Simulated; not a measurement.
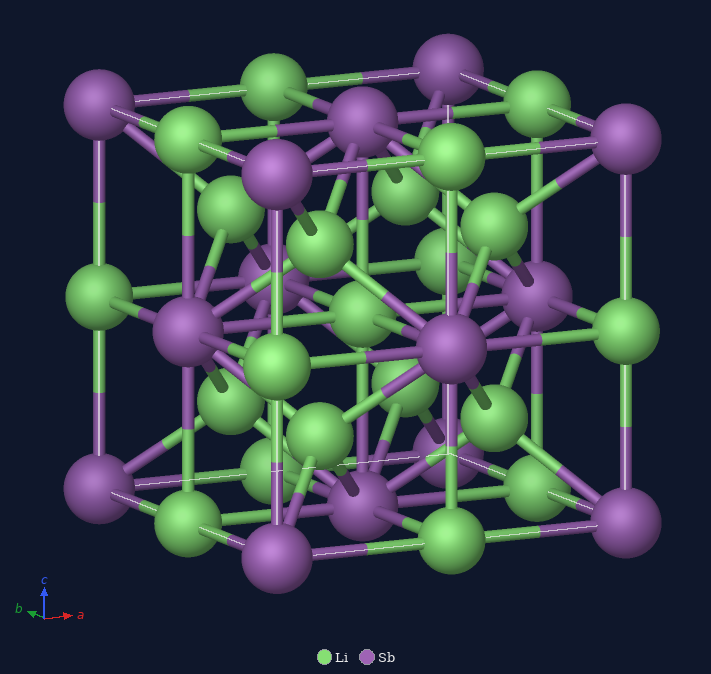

Drawn in the ball-and-stick manner and seen slightly off an axis. One conventional unit cell is framed, with atoms on its boundary repeated.

What structure is drawn here?

- Composition: Li3Sb.
- It is face-centred cubic, space group Fm-3m (No. 225).
- In terms of structure types, this is D0₃ (BiF₃ or Fe₃Al type).
- In the cell are 12 Li, 4 Sb, which makes 4 formula units.
- Sb bonds to 14 Li.
- The bonds build a three-dimensional framework.

Starting structure: a structure as deposited in the Crystallography Open Database. Earlier steps of the study may have refined or changed the cell and positions. It was run through an electronic-structure code as a DFT input.

A run of the LDA single point behind this took 95 s of wall time on one thread of Intel Xeon at 2.5 GHz (Skylake/Cascade Lake). Shared host; development build.
